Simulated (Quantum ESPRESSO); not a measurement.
## Pb: 7 runs along one coordinate

System: Pb (Fm-3m, 1 atom in the cell).
Method: Kohn-Sham DFT of a periodic cell, vdW-DF-C09, PseudoDojo 0.4.1 SR PBE standard, no spin polarisation (Quantum ESPRESSO 7.5).

The 7 runs differ only in the geometry, by an even scaling of the cell at fixed fractional positions. The structure derives from an entry of the Crystallography Open Database.

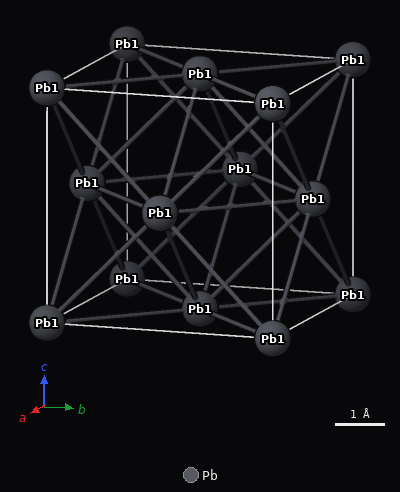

Figure 1. The structure of run 4 (ball-and-stick view of the cell 4 times as large as that of the calculation, set on its symmetry axes, seen slightly off an axis; atoms are numbered from 1 in the order of the input).

**Input of run 4**
```
&CONTROL
  calculation = 'scf'
  prefix = 'pwscf'
  outdir = './tmp'
  pseudo_dir = './pseudo'
  tprnfor = .true.
  tstress = .true.
  disk_io = 'nowf'
/
&SYSTEM
  ibrav = 0
  nat = 1
  ntyp = 1
  ecutwfc = 56
  nbnd = 13
  input_dft = 'vdw-df-c09'
  occupations = 'smearing'
  smearing = 'fd'
  degauss = 0.00367493
/
&ELECTRONS
  conv_thr = 2d-10
  electron_maxstep = 120
  mixing_beta = 0.5
/
ATOMIC_SPECIES
Pb   207.2000 Pb.upf
CELL_PARAMETERS angstrom
   0.0000000000    2.4750200000    2.4750200000
   2.4750200000    0.0000000000    2.4750200000
   2.4750200000    2.4750200000    0.0000000000
ATOMIC_POSITIONS crystal
Pb     0.0000000000    0.0000000000    0.0000000000
K_POINTS automatic
9 9 9 0 0 0
```

Command:
```bash
OMP_NUM_THREADS=1 pw.x -in pw.in > pw.out
```

Run 5 differs from it as follows:
```diff
-   0.0000000000    2.4750200000    2.4750200000
-   2.4750200000    0.0000000000    2.4750200000
-   2.4750200000    2.4750200000    0.0000000000
+   0.0000000000    2.4914113386    2.4914113386
+   2.4914113386    0.0000000000    2.4914113386
+   2.4914113386    2.4914113386    0.0000000000
```

**Results, with one run withheld**

| run | volume per atom (Å³) | free energy per atom, from the lowest run given (meV) | pressure (GPa) |
| --- | --- | --- | --- |
| 1 | 28.503 | 11.27 | 2.73 |
| 2 | 29.110 | 3.38 | 1.46 |
| 3 | 29.716 | 0.00 | 0.34 |
| 4 | 30.323 | 0.60 | −0.64 |
| 5 | 30.929 | ? | ? |
| 6 | 31.535 | 11.82 | −2.26 |
| 7 | 32.142 | 21.67 | −2.93 |

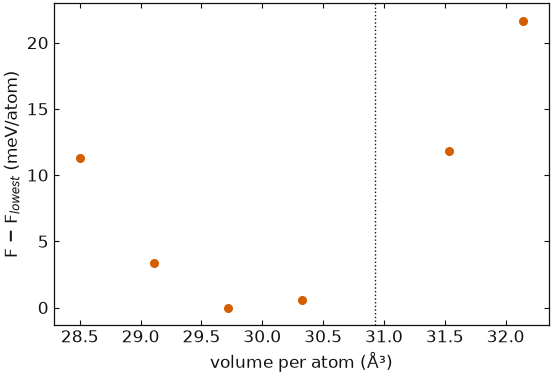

Figure 2. Free energy per atom of the runs given; the dotted line marks run 5.

What should run 5 give?

A cubic polynomial in V^(−2/3) (the Birch–Murnaghan form), fitted to the 6 runs given, misses them by under 0.01 meV per atom. With x = V^(−2/3) − 0.10317 Å⁻², it reads F = 0.11777 − 1128.5 x + 9.5427e+05 x² + 6.237e+06 x³ (meV per atom). At run 5 it gives 4.68 meV per atom, and the run itself gives 4.69. The slope of the fit gives a pressure −dF/dV of −1.50 GPa there, and the run prints −1.50 GPa. The fit has its minimum at 29.920 Å³ per atom, where V d²F/dV² gives 49.5 GPa: the bulk modulus at this level, since symmetry fixes the shape and the positions.

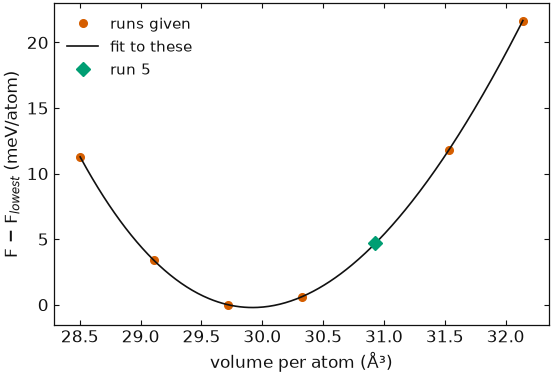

Figure 3. The fit and the withheld run.

**Some lines of the output (run 5)**
```
[...]
     unit-cell volume          =     208.7194 (a.u.)^3
     number of k points=    35  Fermi-Dirac smearing, width (Ry)=  0.0037
     total energy              =    -140.62088561 Ry
     total energy              =    -140.62159895 Ry
     total energy              =    -140.62163209 Ry
     total energy              =    -140.62163299 Ry
     total energy              =    -140.62163311 Ry
     total energy              =    -140.62163312 Ry
     the Fermi energy is    10.7994 ev
!    total energy              =    -140.62163312 Ry
     The total energy is F=E-TS. E is the sum of the following terms:
     Computing stress (Cartesian axis) and pressure
          total   stress  (Ry/bohr**3)                   (kbar)     P=      -15.00
```

Notes: Also noted for this run: potentials made for another functional. Points of doubt noted for this run: potentials made for another functional. Spin–orbit coupling is left out, which matters for Pb.

Run times: 7 timed runs behind this (vdW-DF-C09 single point) took 65 to 71 s of wall time each (median 66 s), on one thread of Arm Neoverse V1. The hosts were shared, so the times are rough.
